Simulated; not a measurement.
```xyz
12
Lattice="6.9058 0.0000 0.0000 0.0000 6.9058 0.0000 0.0000 0.0000 6.9058" Properties=species:S:1:pos:R:3 pbc="T T T"
Mg    1.7265    1.7265    1.7265
Mg    5.1794    5.1794    1.7265
Mg    5.1794    1.7265    5.1794
Mg    1.7265    5.1794    5.1794
Mg    5.1794    1.7265    1.7265
Mg    1.7265    5.1794    1.7265
Mg    1.7265    1.7265    5.1794
Mg    5.1794    5.1794    5.1794
Sn    0.0000    0.0000    0.0000
Sn    3.4529    3.4529    0.0000
Sn    3.4529    0.0000    3.4529
Sn    0.0000    3.4529    3.4529
```

Space group Fm-3m; started from the Mg2Sn prototype; changed on purpose from its base cell (volume × 1.040).

All numbers below come from DFT PBE, scalar-relativistic, plane waves, PAW.

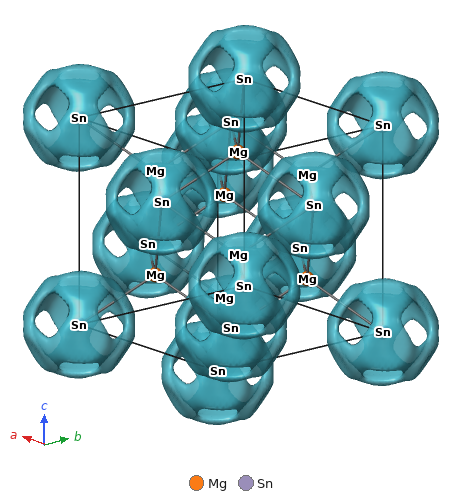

Mg2Sn. Isosurface of the ELF at 0.6 (cyan), seen at an oblique angle. Core shells and regions of very low density are left out. Sticks mark near contacts.

In a PAW calculation such maps are meaningful between the atoms, not at the nuclei.

Q: Identify the bonds, lone pairs and shells in this picture.

A: The ELF exceeds this value in four regions wrapped around Sn (the valence shell of each), counted in one cell of 12 atoms. Any copies at cell faces, edges or corners count once.

Values along some short contacts:
Mg–Sn (2.99 Å): the ELF peaks at about 0.70 in the valence shell of Sn, 1.6 Å from its nucleus, and is about 0.65 at the midpoint.

Q: Metal or insulator at this level of theory?

A: It is gapless in this calculation (a metal or semimetal).

The PBE single point behind this (3 atoms in its input) took 1.3 s of wall time on 4 threads of Arm Neoverse V2, with a peak memory of 0.4 GiB. Command: `dft run input.yaml --threads 4 --pin off --max-ram 7168MiB --backend cpu --events-out ev --progress --plain --runs-dir out`. The host was shared with other jobs. The program was a development build.
